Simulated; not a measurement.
Geometry relaxation of Sn (part 2 of 2)

Sn (slab, 10 atoms in the cell); DFT PBE, scalar-relativistic, plane waves, PAW, no spin polarisation; cutoff 420 eV, 8×5×1 k-mesh, Gaussian smearing of 0.1 eV. The structure derives from an entry of the Crystallography Open Database. It belongs to a series of runs on one base structure; here: (1 1 0) slab, atoms relaxed.

**Output, continued**
```
--- Forces (eV/Å), atoms counted from 1 ---
  atom   1  Sn     0.00000000     0.01071493    -0.00072022
  atom   2  Sn     0.00000000    -0.01071493    -0.00072022
  atom   3  Sn     0.00000000     0.00057841    -0.00414402
  atom   4  Sn     0.00000000    -0.00057841    -0.00414402
  atom   5  Sn     0.00000000     0.00010926     0.00000025
  atom   6  Sn     0.00000000    -0.00010926     0.00000025
  atom   7  Sn     0.00000000     0.00057816     0.00414391
  atom   8  Sn     0.00000000    -0.00057816     0.00414391
  atom   9  Sn     0.00000000     0.01071486     0.00072003
  atom  10  Sn     0.00000000    -0.01071486     0.00072003
  max |Σ_I F_I| component: 1.14e-7 eV/Å
--- Band table (eV; the first three rows and the last of 15) ---
  k-point 0: bands = ["-20.5187", "-20.5141", "-20.5130", "-20.4607", "-20.4570", "-20.4389", "-20.4375", "-20.4325", "-20.4064", "-20.4016", "-20.4007", "-20.3494", "-20.3457", "-20.3417", "-20.3398", "-20.3334", "-20.3210", "-20.3067", "-20.2983", "-20.2879", "-20.2759", "-20.2720", "-20.2390", "-20.2324", "-20.2189", "-20.2135", "-20.2063", "-20.2056", "-20.1964", "-20.1867", "-20.1865", "-20.1676", "-20.1517", "-20.1464", "-20.1410", "-20.1263", "-20.1213", "-20.1203", "-20.0945", "-20.0944", "-20.0915", "-20.0893", "-20.0456", "-20.0451", "-20.0439", "-20.0435", "-20.0175", "-20.0154", "-19.9507", "-19.9507", "-8.7900", "-8.2246", "-7.4921", "-6.7083", "-6.2773", "-5.8718", "-5.1228", "-3.9425", "-2.4220", "-1.6403", "-1.5803", "-0.9148", "-0.8766", "-0.8208", "-0.4332", "-0.2607", "0.1319", "0.7544", "0.9923", "1.0944", "1.4271", "1.7846", "2.1606", "2.2847", "2.4584", "2.8072", "2.8385", "3.0665", "3.5383", "3.8107", "4.2170", "4.4838", "4.5484", "4.6220"]
  k-point 1: bands = ["-20.5139", "-20.5114", "-20.5113", "-20.4645", "-20.4564", "-20.4429", "-20.4391", "-20.4278", "-20.4129", "-20.4004", "-20.3927", "-20.3624", "-20.3525", "-20.3488", "-20.3411", "-20.3228", "-20.3170", "-20.3138", "-20.3099", "-20.2880", "-20.2648", "-20.2628", "-20.2370", "-20.2319", "-20.2172", "-20.2160", "-20.2123", "-20.2028", "-20.1979", "-20.1842", "-20.1736", "-20.1689", "-20.1675", "-20.1390", "-20.1358", "-20.1249", "-20.1220", "-20.1160", "-20.0939", "-20.0936", "-20.0906", "-20.0904", "-20.0472", "-20.0468", "-20.0433", "-20.0430", "-20.0200", "-20.0186", "-19.9518", "-19.9517", "-8.6746", "-8.1268", "-7.4703", "-7.0093", "-6.9491", "-5.0349", "-4.9018", "-4.1170", "-2.8478", "-1.6135", "-1.3551", "-1.1748", "-0.7934", "-0.5026", "-0.3411", "0.1461", "0.2175", "0.6127", "0.7493", "1.1374", "1.3081", "1.4234", "2.0721", "2.3552", "2.3731", "2.5783", "2.6337", "3.2481", "3.9780", "4.1370", "4.2914", "4.3121", "4.4357", "4.9291"]
  k-point 2: bands = ["-20.5084", "-20.5065", "-20.5011", "-20.4811", "-20.4485", "-20.4472", "-20.4399", "-20.4262", "-20.4188", "-20.4029", "-20.3783", "-20.3695", "-20.3636", "-20.3520", "-20.3451", "-20.3278", "-20.3268", "-20.3247", "-20.3167", "-20.2690", "-20.2458", "-20.2397", "-20.2357", "-20.2338", "-20.2327", "-20.2275", "-20.2267", "-20.1970", "-20.1814", "-20.1746", "-20.1738", "-20.1712", "-20.1675", "-20.1431", "-20.1339", "-20.1316", "-20.1112", "-20.1085", "-20.1009", "-20.0966", "-20.0834", "-20.0804", "-20.0551", "-20.0550", "-20.0379", "-20.0377", "-20.0259", "-20.0257", "-19.9535", "-19.9534", "-8.3331", "-7.8471", "-7.7783", "-7.4100", "-7.4019", "-4.4911", "-4.4807", "-3.8423", "-3.4700", "-2.6621", "-0.6890", "-0.4992", "-0.4420", "-0.0842", "-0.0775", "0.0854", "0.2123", "0.2788", "0.5705", "0.6602", "0.8847", "1.1784", "1.9598", "2.2331", "2.4631", "2.5958", "2.8285", "3.2337", "3.9597", "4.1044", "4.5754", "4.6412", "4.9111", "4.9355"]
  k-point 14: bands = ["-20.5238", "-20.5238", "-20.5099", "-20.5099", "-20.4466", "-20.4466", "-20.4386", "-20.4386", "-20.3804", "-20.3804", "-20.3568", "-20.3568", "-20.3427", "-20.3427", "-20.3094", "-20.3094", "-20.2912", "-20.2912", "-20.2870", "-20.2870", "-20.2635", "-20.2635", "-20.2512", "-20.2512", "-20.2497", "-20.2497", "-20.2233", "-20.2233", "-20.1955", "-20.1955", "-20.1587", "-20.1587", "-20.1482", "-20.1482", "-20.1381", "-20.1381", "-20.1374", "-20.1374", "-20.1045", "-20.1045", "-20.0998", "-20.0998", "-20.0513", "-20.0513", "-20.0507", "-20.0507", "-19.9644", "-19.9644", "-19.9640", "-19.9640", "-7.3109", "-7.3109", "-6.7064", "-6.7064", "-5.9169", "-5.9169", "-5.1696", "-5.1696", "-4.8949", "-4.8949", "-1.3969", "-1.3969", "-1.3967", "-1.3967", "-0.5739", "-0.5739", "-0.4701", "-0.4701", "0.4590", "0.4590", "1.1541", "1.1541", "2.6060", "2.6060", "3.3439", "3.3439", "4.0279", "4.0279", "4.3617", "4.3617", "4.8510", "4.8510", "5.4201", "5.4201"]
--- Relaxed structure (3 steps of the walk, 2 accepted, 0 SCFs on fresh bases) ---
  F+E_penalty+E_count = -60239.23131678 eV   max|allowed force component| = 1.071e-2 eV/Å
  atoms:
    - { symbol: Sn, position: [0.5, 0.0024707586023069252, 0.3067906682123947] }
    - { symbol: Sn, position: [-1.91806876225461e-37, 0.24752924139769303, 0.3067906682123947] }
    - { symbol: Sn, position: [-1.91806876225461e-37, 0.49851485571520926, 0.4030799104340581] }
    - { symbol: Sn, position: [0.5, 0.7514851442847905, 0.4030799104340581] }
    - { symbol: Sn, position: [0.5, 0.0015489360538615384, 0.4999999977518201] }
    - { symbol: Sn, position: [-1.91806876225461e-37, 0.24845106394613845, 0.4999999977518201] }
    - { symbol: Sn, position: [-1.91806876225461e-37, 0.49851485373005644, 0.5969200886960602] }
    - { symbol: Sn, position: [0.5, 0.7514851462699434, 0.5969200886960602] }
    - { symbol: Sn, position: [0.5, 0.0024707524515615673, 0.693209334905667] }
    - { symbol: Sn, position: [-1.91806876225461e-37, 0.24752924754843839, 0.693209334905667] }
```

**Trajectory as extended XYZ (Å, eV, eV/Å), 3 frames, from step=1 to step=3**
```
10
Lattice="4.7067 0.0000 0.0000 0.0000 6.6563 0.0000 0.0000 0.0000 24.4134" Properties=species:S:1:pos:R:3:forces:R:3 step=1 energy=-60239.22345
Sn    2.3534    0.0000    7.5000    0.0000   0.1240  -0.0102
Sn    0.0000    1.6641    7.5000    0.0000  -0.1240  -0.0102
Sn    0.0000    3.3281    9.8534    0.0000  -0.0482  -0.0304
Sn    2.3534    4.9922    9.8534    0.0000   0.0482  -0.0304
Sn    2.3534    0.0000   12.2067    0.0000   0.1328   0.0000
Sn    0.0000    1.6641   12.2067    0.0000  -0.1328   0.0000
Sn    0.0000    3.3281   14.5601    0.0000  -0.0482   0.0304
Sn    2.3534    4.9922   14.5601    0.0000   0.0482   0.0304
Sn    2.3534    0.0000   16.9134    0.0000   0.1240   0.0102
Sn    0.0000    1.6641   16.9134    0.0000  -0.1240   0.0102
10
Lattice="4.7067 0.0000 0.0000 0.0000 6.6563 0.0000 0.0000 0.0000 24.4134" Properties=species:S:1:pos:R:3:forces:R:3 step=2 energy=-60239.22189 accepted=F
Sn    2.3534    0.0298    7.4730    0.0000  -0.0888   0.0104
Sn    0.0000    1.6343    7.4730    0.0000   0.0888   0.0104
Sn    0.0000    3.3028    9.8281    0.0000   0.0836   0.0243
Sn    2.3534    5.0176    9.8281    0.0000  -0.0836   0.0243
Sn    2.3534    0.0291   12.2067    0.0000  -0.2076   0.0000
Sn    0.0000    1.6350   12.2067    0.0000   0.2076   0.0000
Sn    0.0000    3.3028   14.5854    0.0000   0.0836  -0.0243
Sn    2.3534    5.0176   14.5854    0.0000  -0.0836  -0.0243
Sn    2.3534    0.0298   16.9405    0.0000  -0.0888  -0.0104
Sn    0.0000    1.6343   16.9405    0.0000   0.0888  -0.0104
10
Lattice="4.7067 0.0000 0.0000 0.0000 6.6563 0.0000 0.0000 0.0000 24.4134" Properties=species:S:1:pos:R:3:forces:R:3 step=3 energy=-60239.23132
Sn    2.3534    0.0164    7.4898    0.0000   0.0107  -0.0007
Sn    0.0000    1.6476    7.4898    0.0000  -0.0107  -0.0007
Sn    0.0000    3.3183    9.8406    0.0000   0.0006  -0.0041
Sn    2.3534    5.0021    9.8406    0.0000  -0.0006  -0.0041
Sn    2.3534    0.0103   12.2067    0.0000   0.0001   0.0000
Sn    0.0000    1.6538   12.2067    0.0000  -0.0001   0.0000
Sn    0.0000    3.3183   14.5729    0.0000   0.0006   0.0041
Sn    2.3534    5.0021   14.5729    0.0000  -0.0006   0.0041
Sn    2.3534    0.0164   16.9236    0.0000   0.0107   0.0007
Sn    0.0000    1.6476   16.9236    0.0000  -0.0107   0.0007
```

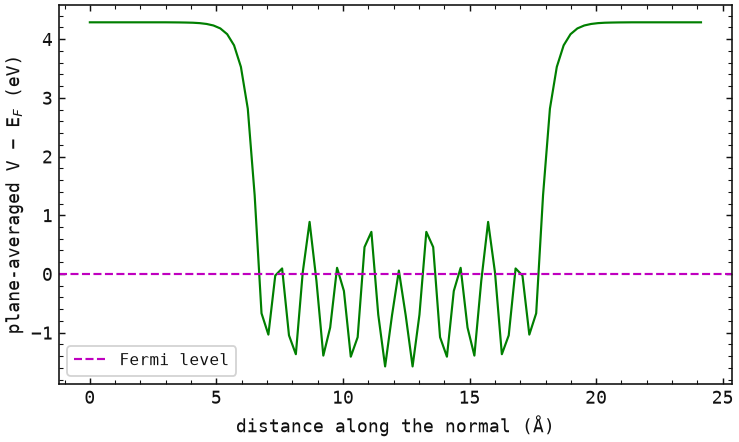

Plane average of the electrostatic potential energy of an electron across the cell, from the Fermi level. The vacuum level lies 4.29 eV above the Fermi level.

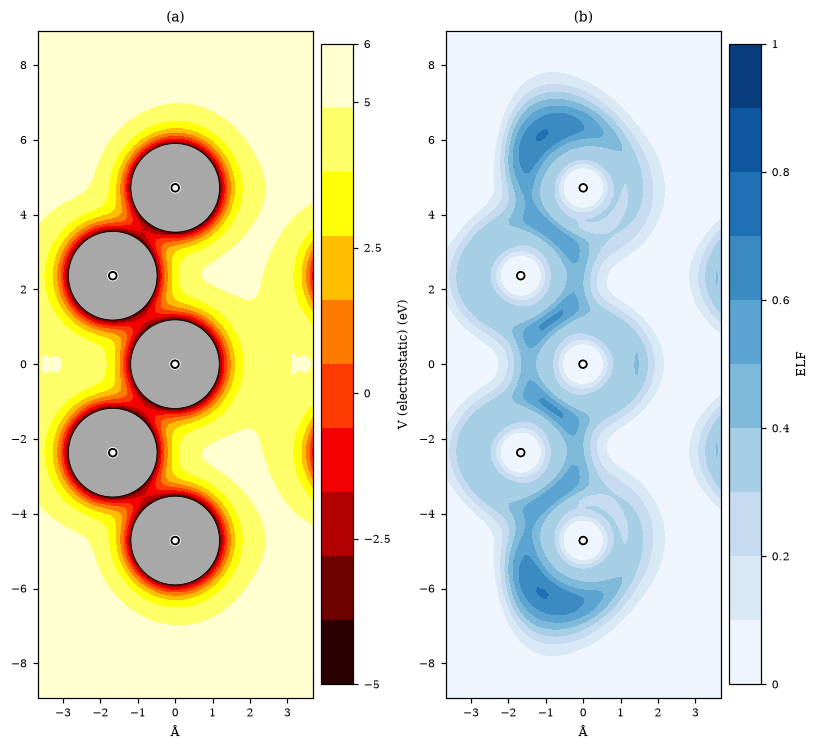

(a) electrostatic potential energy of an electron; (b) ELF on the (100) plane of the calculation cell, a cut from vacuum to vacuum. Circles mark the nuclei in the plane (Sn). Grey discs, where drawn, cover atomic cores. Atoms in the plane: Sn. Sn–Sn (2.88 Å): the ELF is about 0.60 at the midpoint, as expected for metallic bonding. The plotted fields are those of the smooth pseudo-waves, so they aren't physical inside the PAW spheres.

The run was set up as follows.

**Input**
```yaml
crystal:
  lattice:
    - [4.7067116633, 0.0, 0.0]
    - [0.0, 6.6562954684, 0.0]
    - [0.0, 0.0, 24.4134233266]
  atoms:
    - { symbol: Sn, position: [0.5, 0.0, 0.3072080429] }
    - { symbol: Sn, position: [0.0, 0.25, 0.3072080429] }
    - { symbol: Sn, position: [0.0, 0.5, 0.4036040214] }
    - { symbol: Sn, position: [0.5, 0.75, 0.4036040214] }
    - { symbol: Sn, position: [0.5, 0.0, 0.5] }
    - { symbol: Sn, position: [0.0, 0.25, 0.5] }
    - { symbol: Sn, position: [0.0, 0.5, 0.5963959786] }
    - { symbol: Sn, position: [0.5, 0.75, 0.5963959786] }
    - { symbol: Sn, position: [0.5, 0.0, 0.6927919571] }
    - { symbol: Sn, position: [0.0, 0.25, 0.6927919571] }
basis:
  ecutwfc: 420
kpoints:
  mp_grid: { grid: [8, 5, 1] }
hamiltonian:
  xc: pbe
scf:
  occupations: { method: gaussian, width: 0.1 }
output:
  forces: true
  eigenvalues: true
  write_density: true
  write_potential: true
  elf: true
  volumetric_format: npy
relax:
  adjacent_minimum: "off"
  f_tol: 0.02
  max_steps: 60
efield:
  axis: 3
  dipole_correction: true
  ramp_width: 0.04
```

Command:
```bash
dft run input.yaml --threads 1 --pin off --max-ram 2560MiB --backend cpu --events-out ev --progress --plain --runs-dir out
```

**Summary**

```tsv
quantity	value
outcome	converged
electrons treated	140
free energy	−60239.2313 eV
work function, top face	4.29 eV
work function, bottom face	4.29 eV
Fermi energy	1.038 eV
gap on the k-point mesh	none (metallic)
final volume	764.85 Å³
work function (upper face)	4.29 eV
largest force (length of the vector) at the end	0.011 eV/Å
hardware	1 thread of Intel Xeon @ 2.50GHz (Skylake/Cascade Lake), 189 GiB of memory available, shared host
wall time	7.3 min
peak memory	1.2 GiB
```

The program warns: the exchange-correlation potential is rough where the density is thin.
